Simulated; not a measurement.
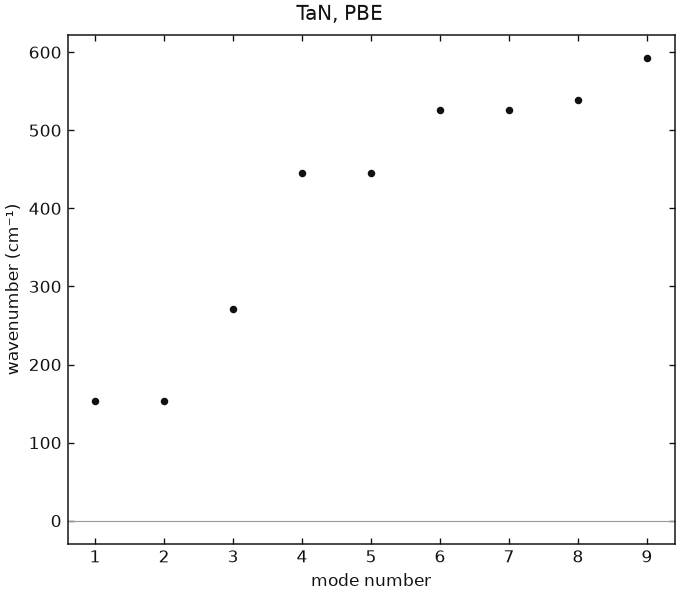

The figure shows the zone-centre optical phonon frequencies (the three acoustic modes are left out) for TaN, space group P6_3/mmc (No. 194).

Structure:
```
CELL_PARAMETERS angstrom
2.86760 0.00000 0.00000
-1.43380 2.48341 0.00000
0.00000 0.00000 5.82766
ATOMIC_POSITIONS crystal
Ta 0.00000 0.00000 0.00000
Ta 0.00000 0.00000 0.50000
N 0.33333 0.66667 0.25000
N 0.66667 0.33333 0.75000
```

Computed with an electronic-structure code: harmonic phonon frequencies at the zone centre with atoms at rest in the given cell, without the long-range term of polar modes, the three translations left out, imaginary frequencies are negative; plane waves with PAW datasets, Γ-centred k mesh. Level: PBE, no spin polarisation.

```
       setting            value
   wave cutoff           420 eV
        k mesh          18×18×8
   occupations      Fermi–Dirac
smearing width          0.15 eV
      pressure           18 GPa
 phonon method  linear response
```

**What do the frequencies say about stability?**

No frequency is imaginary, so the structure is stable to these displacements (zone-boundary modes weren't tested here).

**What is the highest frequency?**

The highest mode lies at 592.8 cm⁻¹.

**List the optical modes with their degeneracies.**

153.0 (×2), 271.4, 445.2 (×2), 525.9 (×2), 538.8, 592.8 cm⁻¹.

Note: metal sensitive to the k mesh.

The PBE phonon run behind this took 6 min on one thread of Intel Xeon Platinum 8259CL (Skylake/Cascade Lake), with a peak memory of 2.1 GiB. Launch command: `dft run input.yaml --threads 1 --pin off --max-ram 3072MiB --backend cpu --events-out ev --progress --plain --runs-dir out`. The host was shared, and the program was a development build.
